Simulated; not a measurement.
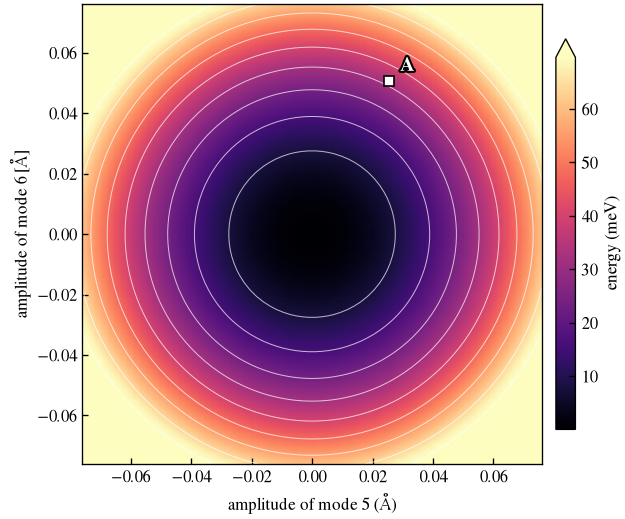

InAs (F-43m, No. 216; 2 atoms in the cell). 
- The energy is mapped over two normal modes frozen in (zone-centre modes of the 2-atom cell of this scan).
- The first coordinate is: amplitude of mode 5 (215 cm⁻¹), largest displacement; the second: amplitude of mode 6 (215 cm⁻¹), largest displacement.
- Nothing is relaxed (the cell and all other modes fixed).
- Grid: 7 × 7 points; 10 points were computed and 39 follow by symmetry.
- Points are written as (first, second).
- Energies are in meV per cell, from the lowest grid point.
- The calculation used DFT LDA, scalar-relativistic, plane waves, PAW. Settings: cutoff 420 eV, k-mesh 14×14×14, gaussian smearing 0.15 eV, no spin polarisation.

The picture shows a smooth colour map with a few white contour lines, one colour for all values above the top of the scale, the point A. Between grid points the surface is interpolated.

> Which way does the force act at A, and how strong is it?

A, at (0.025 Å, 0.051 Å), is not a stationary point. The computed force is 540 meV for each Å towards smaller values of the first coordinate and 1100 meV for each Å towards smaller values of the second coordinate.

Time and hardware: the run behind this (2 atoms in its input) took 21 min of wall time on one thread of Arm Neoverse N1. Launch command: `dft run input.yaml --threads 1 --pin off --max-ram 2048MiB --backend cpu --events-out ev --progress --plain --runs-dir out`. The host was shared, so the time is rough. The program was a development build.
